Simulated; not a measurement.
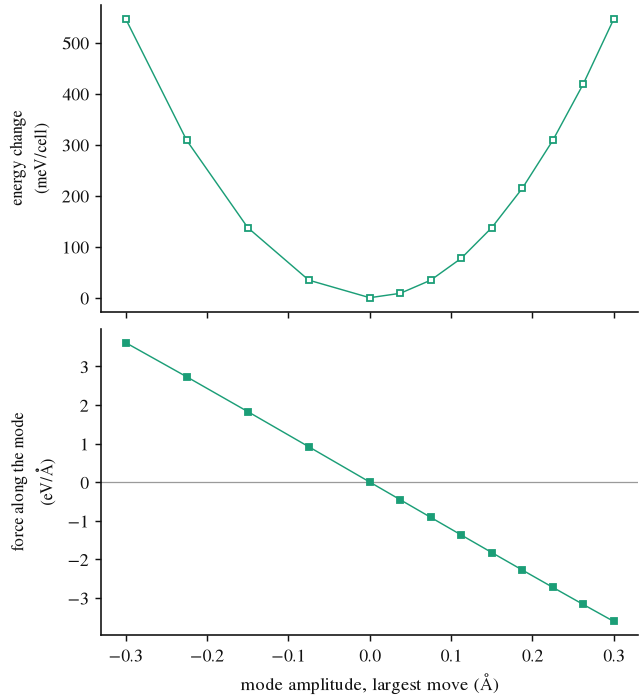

The plot gives the computed energy change and force along the mode against mode amplitude for Te₂Mo, space group P6_3/mmc (No. 194).

Structure:
```yaml
crystal:
  lattice:
    - [3.55707, 0.00000, 0.00000]
    - [-1.77853, 3.08051, 0.00000]
    - [0.00000, 0.00000, 15.20472]
  atoms:
    - { symbol: Te, position: [0.33333, 0.66667, 0.63109] }
    - { symbol: Te, position: [0.66667, 0.33333, 0.13109] }
    - { symbol: Te, position: [0.33333, 0.66667, 0.86891] }
    - { symbol: Te, position: [0.66667, 0.33333, 0.36891] }
    - { symbol: Mo, position: [0.33333, 0.66667, 0.25000] }
    - { symbol: Mo, position: [0.66667, 0.33333, 0.75000] }
```

Displacement pattern for amplitude 1 (x, y, z for each atom, in the order of the cell):
```csv
atom,x,y,z
Te1,0.00,0.00,0.00
Te2,-0.71,-0.71,0.00
Te3,0.00,0.00,0.00
Te4,0.71,0.71,0.00
Mo5,0.00,0.00,0.00
Mo6,0.00,0.00,0.00
```

How it was computed, with an electronic-structure code: a normal mode of the cell frozen into a crystal at growing amplitude, by plane-wave density functional theory with PAW datasets, free energies less that of the undisturbed cell; scalar-relativistic. Level: PBE, no spin polarisation.

wave cutoff 420 eV; k mesh 12×12×2; occupations Gaussian; smearing width 0.05 eV; k shift (0, 0, 0) (mesh steps); start relaxed.

The points at mode amplitude −0.225, −0.075, 0.15 and 0.3 follow from computed ones by symmetry.

Is the given structure stable along this path?

Yes: the energy rises on both sides of the starting structure, which is therefore a minimum along this path.

What does the force along the mode do across the range?

It falls from 3.61 eV/Å at mode amplitude −0.3000 Å to −3.61 eV/Å at 0.3000 Å, and changes sign near 0.000 Å.

What does the calculation give for the harmonic force constant k (E = k x²/2 near the start)?

12.2 eV/Å².

What does the calculation give for the phonon wavenumber?

114 cm⁻¹.

Cost: 9 of the runs behind this (PBE single point; inputs of 6 atoms) took 6 to 39 s of wall time each (median 30 s), on 2 threads of Intel Xeon 6975P-C (Granite Rapids). Launch command: `dft run input.yaml --threads 2 --pin off --max-ram 5120MiB --backend cpu --events-out ev --progress --plain --runs-dir out`. The hosts were shared with other jobs. The program was a development build.
